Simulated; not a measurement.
System: PtSe₂ (space group P-3m1).

How it was computed, with an electronic-structure code: plane-wave DFT, no spin polarisation; energies at scaled volumes of the given cell, shape and fractions fixed, counted from the fit's minimum, third-order Birch-Murnaghan fit. All runs: no spin polarisation.

| setting | value |
| --- | --- |
| k mesh | 8×8×5 |
| occupations | Fermi–Dirac |
| smearing width | 0.05 eV |
| potentials | built-in PAW |

Settings that differ: r2SCAN: density cutoff 2000 eV, wave cutoff 500 eV; LDA: density cutoff 1680 eV, wave cutoff 420 eV; PBE: density cutoff 1680 eV, wave cutoff 420 eV.

What does the calculation give for the energy against volume, with one curve for each functional? The cases: r2SCAN; LDA; PBE.

The fitted equilibrium volumes, smallest first, are LDA 20.193, r2SCAN 21.022, PBE 21.457 Å³/atom. The fitted bulk moduli, smallest first, are PBE 111.3, r2SCAN 122.3, LDA 134.9 GPa.

r2SCAN:
| volume (Å³/atom) | energy (meV/atom) |
| --- | --- |
| 19.05 | 85.59 |
| 19.45 | 51.86 |
| 19.86 | 27.39 |
| 20.27 | 11.16 |
| 20.67 | 2.31 |
| 21.08 | 0.06 |
| 21.48 | 3.67 |

LDA:
| volume (Å³/atom) | energy (meV/atom) |
| --- | --- |
| 19.05 | 30.55 |
| 19.45 | 12.22 |
| 19.86 | 2.39 |
| 20.27 | 0.11 |
| 20.67 | 4.54 |
| 21.08 | 14.95 |
| 21.48 | 30.67 |

PBE:
| volume (Å³/atom) | energy (meV/atom) |
| --- | --- |
| 19.05 | 118 |
| 19.45 | 79 |
| 19.86 | 48 |
| 20.27 | 26 |
| 20.67 | 11 |
| 21.08 | 2 |
| 21.48 | 0 |

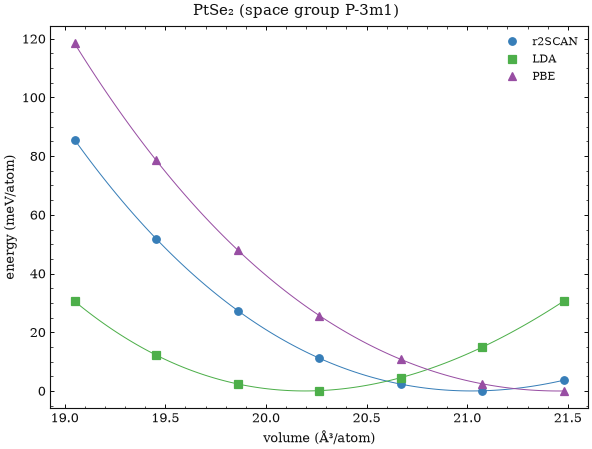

Note: the fit and the printed pressures may not fully agree, or the minimum may lie near the end of the range (PBE); spin-orbit coupling left out, heavy elements; the atomic fractions, and in a volume scan the shape, are frozen while scaling, which makes layered, chain and framework solids too stiff.

Wall time of the runs with 3 atoms in the input: LDA single point (7 runs), 1.1 to 1.6 s each; PBE single point (7 runs), 0.98 to 1.7 s each; r2SCAN single point (7 runs), 2.7 to 3.3 s each; LDA equation of state, 9.7 s; PBE equation of state, 9.8 s; r2SCAN equation of state, 21 s. They ran on 2 threads of Intel Xeon 6975P-C (Granite Rapids). This isn't a like-for-like benchmark. The hosts were shared, and the program was a development build.
